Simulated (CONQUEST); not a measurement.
**Energy of WSi2 along an even scaling of the cell**

System: WSi2 (I4/mmm, 6 atoms in the cell).
Method: Kohn-Sham DFT of a periodic cell, PBEsol, PseudoDojo NC PBEsol, no spin polarisation (CONQUEST 1.3).

The 7 runs differ only in the geometry, by an even scaling of the cell at fixed fractional positions. The structure derives from an entry of the Crystallography Open Database.

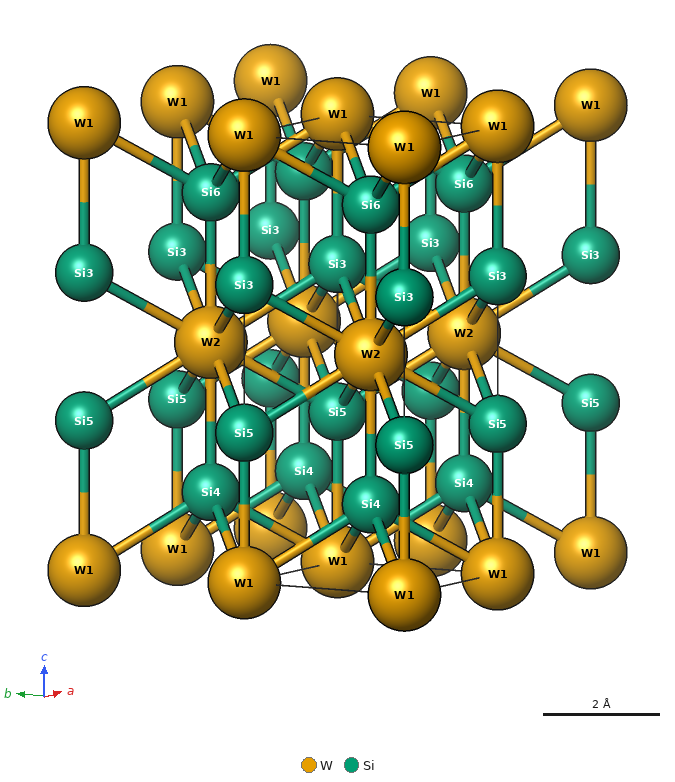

Figure 1. The structure of run 4 (ball-and-stick view of the cell of the calculation, repeated 2 × 2 × 1, seen at an oblique angle; atoms are numbered from 1 in the order of the input). An atom can appear more than once, as a periodic image.

**Input of run 4**
```
IO.Title Si2W
IO.Coordinates coords.dat
IO.FractionalAtomicCoords T
IO.Iprint 2
IO.Iprint_init 1
General.NumberOfSpecies 2
General.PseudopotentialType hamann
AtomMove.TypeOfRun static
AtomMove.FullStress T
Grid.PointsAlongX 32
Grid.PointsAlongY 32
Grid.PointsAlongZ 80
DM.SolutionMethod diagon
Diag.MPMesh T
Diag.GammaCentred T
Diag.MPMeshX 8
Diag.MPMeshY 8
Diag.MPMeshZ 4
Diag.kT 0.00183747
minE.SCTolerance 1e-6
SC.MaxIters 100
IO.AtomChargeOutput T
%block ChemicalSpeciesLabel
1 183.850 W
2 28.090 Si
%endblock
```

Command:
```bash
OMP_NUM_THREADS=1 Conquest
```

Lattice vectors (Å) and fractional positions of run 4:
```
   3.213800    0.000000    0.000000
   0.000000    3.213800    0.000000
   0.000000    0.000000    7.829900
W   0.000000  0.000000  0.000000
W   0.500000  0.500000  0.500000
Si  0.000000  0.000000  0.665300
Si  0.500000  0.500000  0.165300
Si  0.000000  0.000000  0.334700
Si  0.500000  0.500000  0.834700
```

Run 3 has the same physical settings and fractional positions; its lattice vectors (Å) are:
```
   3.192230    0.000000    0.000000
   0.000000    3.192230    0.000000
   0.000000    0.000000    7.777349
```

**Results, with one run withheld**

| run | volume per atom (Å³) | free energy per atom, from the lowest run given (meV) | pressure (GPa) |
| --- | --- | --- | --- |
| 1 | 12.670 | 47.90 | 18.16 |
| 2 | 12.939 | 22.70 | 11.88 |
| 3 | 13.209 | ? | ? |
| 4 | 13.479 | 0.00 | 1.70 |
| 5 | 13.748 | 0.84 | −2.62 |
| 6 | 14.018 | 8.54 | −6.43 |
| 7 | 14.287 | 22.87 | −10.31 |

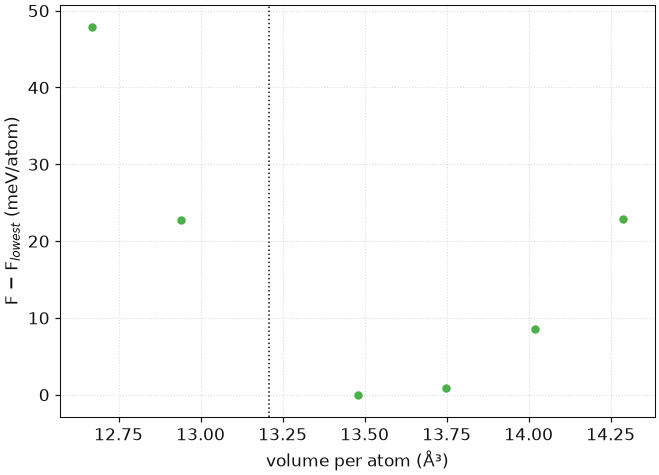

Figure 2. Free energy per atom of the runs given; the dotted line marks run 3.

Fit the runs given and predict run 3.

A cubic polynomial in V^(−2/3) (the Birch–Murnaghan form), fitted to the 6 runs given, misses them by at most 0.09 meV per atom. With x = V^(−2/3) − 0.17635 Å⁻², it reads F = −0.24145 + 975.13 x + 6.9469e+05 x² + 55940 x³ (meV per atom). At run 3 it gives 7.03 meV per atom, and the run itself gives 7.09. The slope of the fit gives a pressure −dF/dV of 6.66 GPa there, and the run prints 6.72 GPa. The two needn't agree exactly: the fit is approximate, and the printed stress carries an error of its own. The fit has its minimum at 13.584 Å³ per atom, where V d²F/dV² gives 225 GPa. Cell shape and fractional positions are held, so this is the stiffness under even scaling; the relaxed bulk modulus wasn't computed.

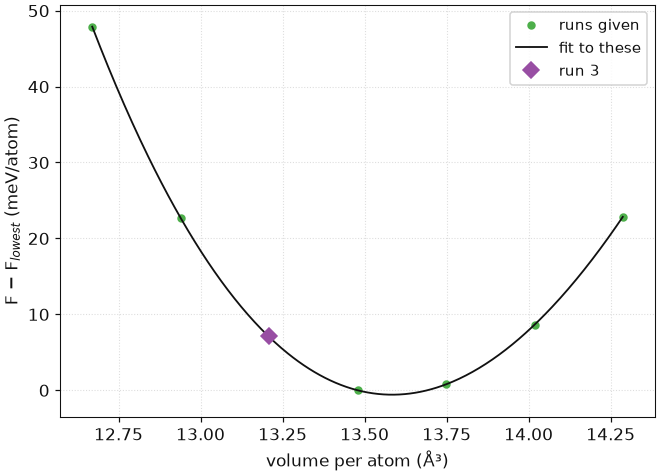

Figure 3. The fit and the withheld run.

**Some lines of the output (run 3)**
```
[...]
          DFT Total Energy                 :      -168.636387612553165 Ha
          Free Energy (E-TS)               :      -168.636846182775713 Ha
          DFT Total Energy                 :      -168.636537378633705 Ha
          Free Energy (E-TS)               :      -168.636834340344450 Ha
          DFT Total Energy                 :      -168.636542551465880 Ha
          Free Energy (E-TS)               :      -168.636786293985722 Ha
          DFT Total Energy                 :      -168.636671465268989 Ha
          Free Energy (E-TS)               :      -168.636784928521905 Ha
          DFT Total Energy                 :      -168.636671058750011 Ha
          Free Energy (E-TS)               :      -168.636785168085936 Ha
          DFT Total Energy                 :      -168.636671304860897 Ha
      | Free Energy as E-TS      =      -168.636785168085936 Ha
      |* DFT total energy        =      -168.636671304860897 Ha
    force: Average pressure:      6.71979503 GPa
```

Notes: Spin–orbit coupling is left out, which matters for W. With a small basis of atomic orbitals these values can differ much from converged plane-wave results.

Run times: 7 timed runs behind this (PBEsol equation of state) took 2.3 to 2.8 min of wall time each (median 2.5 min), on one thread of Intel Xeon Platinum 8488C (Sapphire Rapids). The hosts were shared, so the times are rough.
